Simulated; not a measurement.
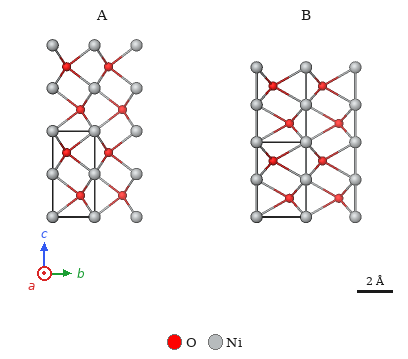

Two geometries of solid NiO (a generated structure, set up in P6_3/mmc) (coarse preliminary run), drawn at one scale. One is the start of a relaxation, the other its converged end. A ball-and-stick model of the cell of the calculation, repeated 1 × 2 × 2 with one cell outlined, seen along the a axis.

Theory: DFT PBEsol, scalar-relativistic, plane waves, PAW. (plane-wave cutoff 420 eV; k-point mesh 6 × 6 × 6; occupations gaussian; smearing width 0.1 eV; collinear spin; cell and atoms relaxed; force threshold 0.05 eV/Å; at most 60 steps)

Q: Which geometry has the lower energy?

A: Structure A is the relaxed one. Case: Pt → Ni, Te → O on all its sites, cell and atoms relaxed. No atom moves by more than 0.005 Å relative to the cell. Cell: a = b 3.322 → 2.821 Å (−15.1 %), c 4.359 → 5.002 Å (+14.8 %). Volume −17.2 %. Among the contacts that change: Ni–Ni 2.179 → 2.501 Å, Ni–O 2.206 → 2.053 Å. Among the angles between lasting bonds that change: Ni–O–Ni 59.2° → 75.0°, Ni–O–Ni 97.7° → 86.8°, O–Ni–O 97.7° → 86.8°. The space group stays P6_3/mmc (No. 194). Over 7 accepted moves (10 points after the start) the energy falls by 1.472 eV per cell of the calculation. All forces vanish by symmetry, so only the cell relaxes. Pressure: −14.79 GPa at the start and 0.00 GPa at the end. The line search rejected the trial step at point 4 of the run, counted from 0. At 2 points the geometry stayed and the basis and grid were re-selected for the new cell (energy shift of 24.0 meV per cell of the calculation at most each time). The program noted that the starting moments weren't kept.

The PBEsol cell relaxation behind this (4 atoms in its input) took 34 s of wall time on one thread of Intel Xeon 6975P-C (Granite Rapids), with a peak memory of 0.42 GiB. The command was `dft run input.yaml --threads 1 --pin off --max-ram 2560MiB --backend cpu --events-out ev --progress --plain --runs-dir out`. The host was shared, so the time is rough. The program was a development build.
